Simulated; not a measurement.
```yaml
crystal:
  lattice:
    - [3.65037, 0.00000, 0.00000]
    - [-1.82519, 3.16131, 0.00000]
    - [0.00000, 0.00000, 12.36788]
  atoms:
    - { symbol: Na, position: [0.66667, 0.33333, 0.75000] }
    - { symbol: Na, position: [0.00000, 0.00000, 0.50000] }
    - { symbol: Na, position: [0.33333, 0.66667, 0.25000] }
    - { symbol: Na, position: [0.00000, 0.00000, 0.00000] }
```

Space group P6₃/mmc; a structure from a database of computed crystals, not necessarily the ambient phase.

The calculation used an electronic-structure code, Kohn-Sham DFT of a periodic cell, PBE, built-in PAW.

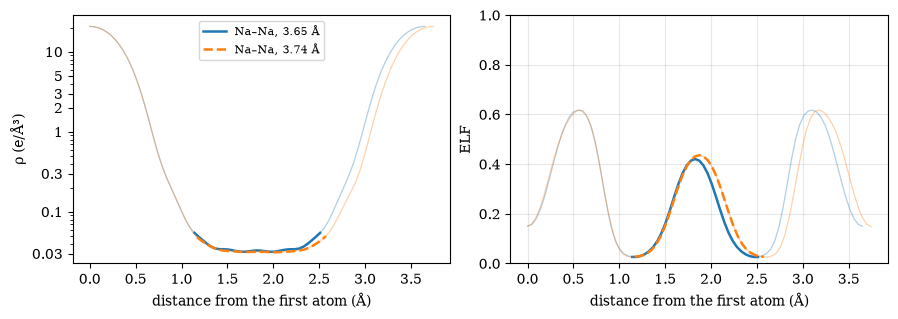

Na. Valence pseudo-density and electron localisation function along straight lines between neighbouring atoms. Thin, pale parts lie inside the atomic spheres.

In a PAW calculation such maps are meaningful between the atoms, not at the nuclei.

Question: What can be read from the curves?

Answer: Na–Na (3.65 Å): ρ is about 0.03 e/Å³ halfway; the ELF is about 0.40 at the midpoint.
Na–Na (3.74 Å): ρ is about 0.03 e/Å³ halfway; the ELF is about 0.45 at the midpoint.

Timing: the PBE single point behind this (4 atoms in its input) took 1.1 s (wall time) on 2 threads of Intel Xeon Platinum 8581C (Emerald Rapids), with a peak memory of 0.43 GiB. The host was shared, so the time is rough. The program was a development build.
